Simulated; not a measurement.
# HfO$_{2}$: what the fields show

Input

```
crystal:
  lattice:
    - [-3.5768243314, 0.0, 0.0]
    - [0.0, -3.5768243314, 0.0]
    - [0.0, 0.0, 10.4053479013]
  atoms:
    - { symbol: Hf, position: [0.5, 0.5, 0.25] }
    - { symbol: Hf, position: [0.5, 0.5, 0.75] }
    - { symbol: Hf, position: [1.0, 1.0, 0.0] }
    - { symbol: Hf, position: [1.0, 1.0, 0.5] }
    - { symbol: O, position: [1.0, 0.5, 0.3480817675] }
    - { symbol: O, position: [1.0, 0.5, 0.8480817675] }
    - { symbol: O, position: [0.5, 0.0, 0.4019182325] }
    - { symbol: O, position: [0.5, 0.0, 0.9019182325] }
    - { symbol: O, position: [0.5, 1.0, 0.1519182325] }
    - { symbol: O, position: [0.5, 1.0, 0.6519182325] }
    - { symbol: O, position: [0.0, 0.5, 0.0980817675] }
    - { symbol: O, position: [0.0, 0.5, 0.5980817675] }
basis:
  ecutwfc: 500
kpoints:
  mp_grid: { grid: [6, 6, 3] }
hamiltonian:
  xc: r2scan
scf:
  occupations: { method: gaussian, width: 0.05 }
output:
  forces: true
  stress: true
  eigenvalues: true
  write_density: true
  write_potential: true
  elf: true
  volumetric_format: npy
```

Command:

```sh
dft run input.yaml --threads 2 --pin off --max-ram 5120MiB --backend cpu --events-out ev --progress --plain --runs-dir out
```

Space group P4₂/nmc; a cell that goes back to a database of computed crystals (as listed there, or changed since), not necessarily the ambient phase.

Computed with DFT r2SCAN, scalar-relativistic, plane waves, PAW.

The density is the valence pseudo-density of a PAW calculation; it isn't the true density close to the nuclei.

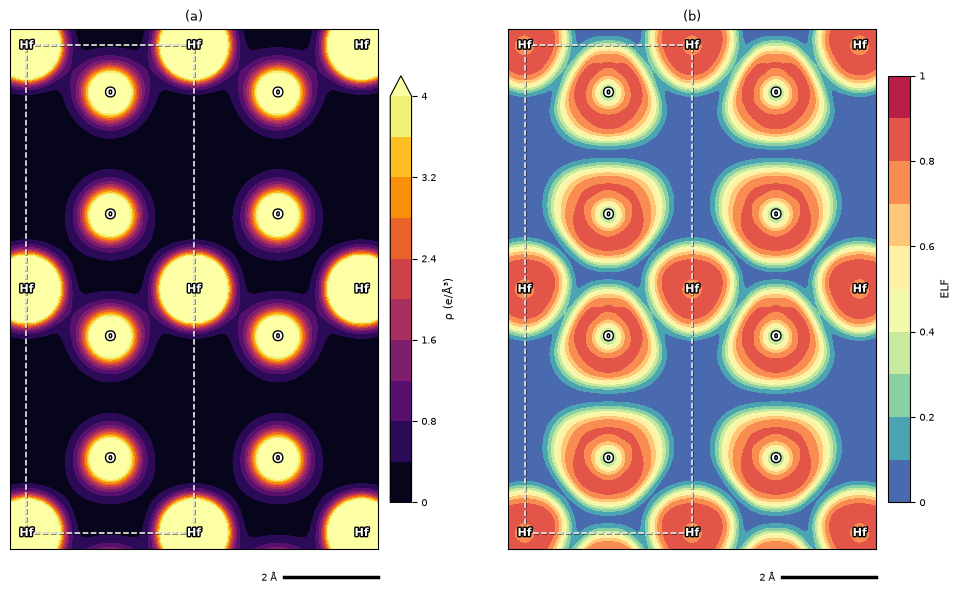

Figure 1. (a) valence electron density; (b) ELF on the (010) plane of the calculation cell.

Question: Interpret the plot.

Answer: The section cuts through Hf and O sites.
Hf–O (2.06 Å): ρ at the midpoint is about 0.82 e/Å³; the ELF peaks at about 0.85 in the valence shell of O, 0.6 Å from its nucleus, and drops to about 0.20 between the two atoms: no shared electron pair shows on this line.
Hf–O (2.39 Å): ρ at the midpoint is about 0.33 e/Å³; the ELF is about 0.10 at the midpoint; no localised pair shows between them.
Between the atoms the lowest density in this plane is 0.02 e/Å³.
The features right at Hf lie inside the PAW spheres, where the map follows smoothed inner orbitals and isn't to be read closely.

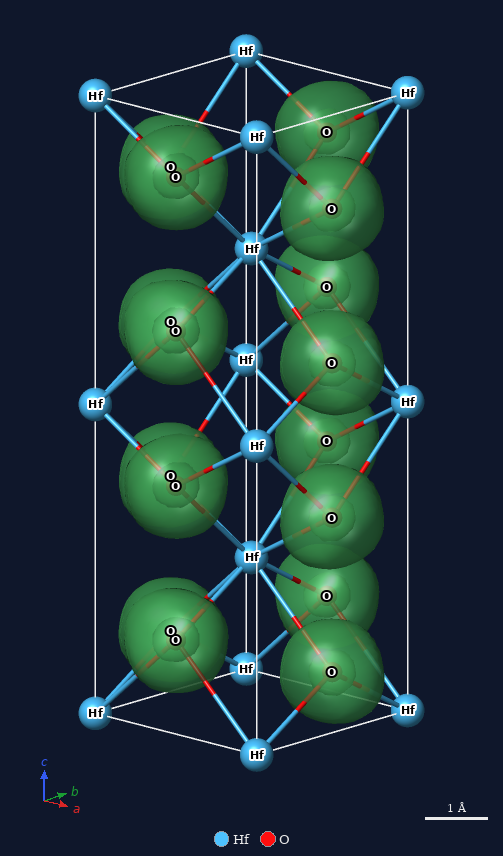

Figure 2. Isosurface of the electron localisation function at 0.7 (green), seen at an oblique angle. Core shells and regions of very low density are left out. Sticks mark near contacts.

Question: Where are the electrons localised?

Answer: At this value the surface marks out eight regions wrapped around O (the valence shell of each), counted in one cell of 12 atoms. Any copies at cell faces, edges or corners count once.

Question: Does the calculation give a band gap?

Answer: It is gapped, with a Kohn–Sham gap of 5.3 eV on the k-point mesh, an upper bound to the gap of this method.

The r2SCAN single point behind this (12 atoms in its input) took 16 s of wall time on 2 threads of virtual AMD Turin (Zen 5), with a peak memory of 0.83 GiB. The host was shared, so the time is rough. The program was a development build.
